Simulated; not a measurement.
RbNbO₃ (space group P4mm, No. 99): coordinates from a relaxation with DFT PBE, scalar-relativistic, plane waves, PAW.

```cif
data_structure
_symmetry_space_group_name_H-M 'P4mm'
_symmetry_Int_Tables_number 99
_cell_length_a 3.8470
_cell_length_b 3.8470
_cell_length_c 5.7442
_cell_angle_alpha 90.000
_cell_angle_beta 90.000
_cell_angle_gamma 90.000
_cell_volume 85.01
loop_
_atom_site_label
_atom_site_type_symbol
_atom_site_symmetry_multiplicity
_atom_site_Wyckoff_symbol
_atom_site_fract_x
_atom_site_fract_y
_atom_site_fract_z
_atom_site_occupancy
Rb1 Rb 1 a 0.00000 0.00000 0.06967 1
Nb1 Nb 1 b 0.50000 0.50000 0.55559 1
O1 O 1 b 0.50000 0.50000 0.86703 1
O2 O 2 c 0.50000 0.00000 0.46605 1
```

Describe how the polyhedra about Nb are linked (bonds: Nb–O below 2.2 Å).

Nb: NbO5 square pyramid, sharing corners with four neighbours.

They form layers of corner-sharing square pyramids parallel to (001). Their corner atoms also have Rb as close neighbours (those links are not drawn).

Centre to centre across a shared corner: 3.85 Å.

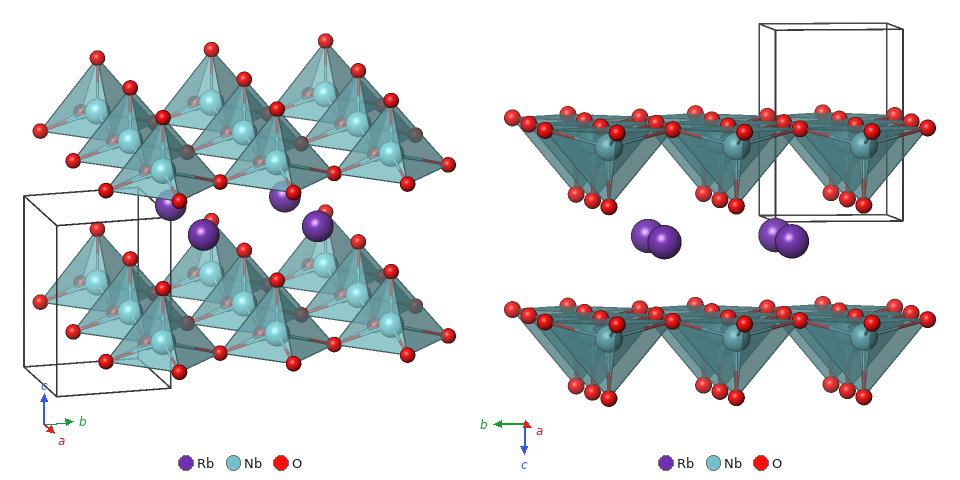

Polyhedra are drawn about Nb (bonds: Nb–O below 2.2 Å); other atoms are plain spheres. Two views of the same piece.

Timing: the PBE cell relaxation behind this (5 atoms in its input) took 5.5 min of wall time on one thread of Arm Neoverse V2. The command was `dft run input.yaml --threads 1 --pin off --max-ram 2560MiB --backend cpu --events-out ev --progress --plain --runs-dir out`. The host was shared, and the program was a development build.
